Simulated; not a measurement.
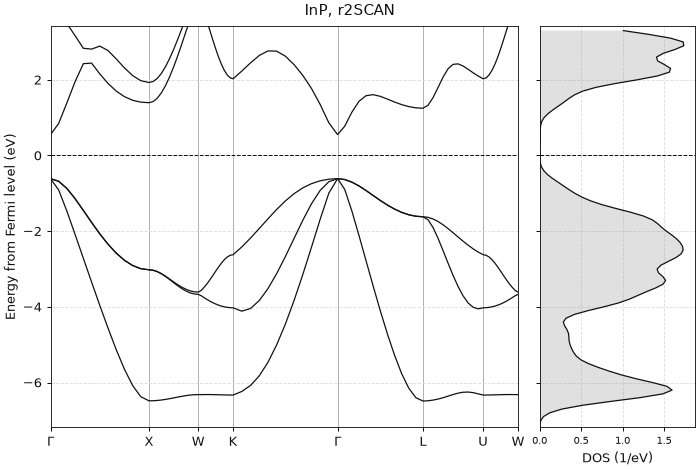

Band structure and density of states. Energies are counted from the Fermi level. The path runs straight from each named point to the next. The DOS curve is built from the levels of the k mesh with Gaussians 0.55 eV wide, which also blur the band edges; ripples of that width can come from the mesh.

What lattice type does the k path imply?

Answer. A face-centred cubic lattice: the path Γ–X–W–K–Γ–L–U–W runs through the special points of its Brillouin zone.

The input:

```yaml
crystal:
  lattice:
    - [0.0, 2.9305, 2.9305]
    - [2.9305, 0.0, 2.9305]
    - [2.9305, 2.9305, 0.0]
  atoms:
    - { symbol: In, position: [0.0, 0.0, 0.0] }
    - { symbol: P, position: [0.75, 0.75, 0.75] }
kpoints:
  mp_grid: { grid: [8, 8, 8] }
  band_path:
    path:
      - [0.0, 0.0, 0.0]
      - [0.5, 0.0, 0.5]
      - [0.5, 0.25, 0.75]
      - [0.375, 0.375, 0.75]
      - [0.0, 0.0, 0.0]
      - [0.5, 0.5, 0.5]
      - [0.625, 0.25, 0.625]
      - [0.5, 0.25, 0.75]
    npoints: 12
scf:
  occupations: { method: fermi_dirac, width: 0.05 }
hamiltonian:
  xc: r2scan
  pseudopotentials: { kind: all_electron, lapw: { basis_error: 0.001 } }
output:
  forces: true
  stress: true
  eigenvalues: true
```

System: zincblende InP, space group F-43m, 2 atoms in the primitive cell.

Level of theory: r2SCAN, all-electron LAPW, no spin polarisation, no spin-orbit coupling, 8×8×8 k mesh.

What does the band structure say about the gap?

Answer. The material is gapped. The gap along this path is 1.16 eV and direct: both edges lie at Γ.

Spin-orbit coupling is left out, which matters for In. LDA, GGA and most meta-GGA functionals understate gaps.

Run time: a run of the r2SCAN band structure behind this (2 atoms in its input) took 16 s on one thread of Arm Neoverse V2, with a peak memory of 0.32 GiB. The command was `dft run input.yaml --threads 1 --pin off --max-ram 3072MiB --backend cpu --events-out ev --progress --plain --runs-dir out`. The host was shared with other jobs. The program was a development build.
